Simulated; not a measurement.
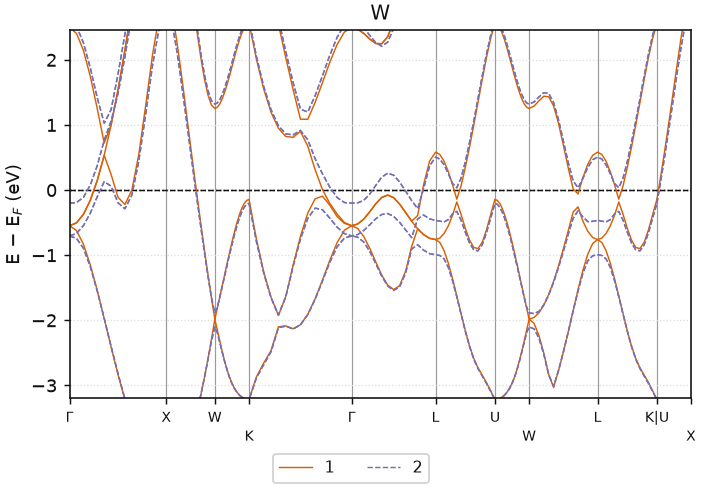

Band structures of fcc W, space group Fm-3m (No. 225), 1 atom in the primitive cell (cubic a = 4.060 Å), by two methods on the same cell. Each is counted from its own Fermi level.

Question: Which curve is which? The methods: PBE+SOC, PBE.

Answer: 1 is PBE; 2 is PBE+SOC. PBE gives a metal and PBE+SOC gives a metal. Spin-orbit coupling splits levels that are degenerate without it.

Settings. PBE: built-in PAW, no spin polarisation, no spin-orbit coupling, 11×11×11 k mesh, 420 eV cutoff, Fermi-Dirac smearing of 0.05 eV. PBE+SOC: built-in PAW, spin-orbit coupling, no magnetisation, 8×8×8 k mesh, 420 eV cutoff, Fermi-Dirac smearing of 0.05 eV.

The cell is at −4 GPa in PBE+SOC and −5 GPa in PBE. This isn't the form of W at room conditions, which is bcc.

Time and hardware: of two timed runs behind this, the shorter took 0.82 s of wall time and the longer 3.2 s, on 2 threads of AMD EPYC 7B13 (Zen 3) or Arm Neoverse V2. The hosts were shared, so the times are rough. The program was a development build.
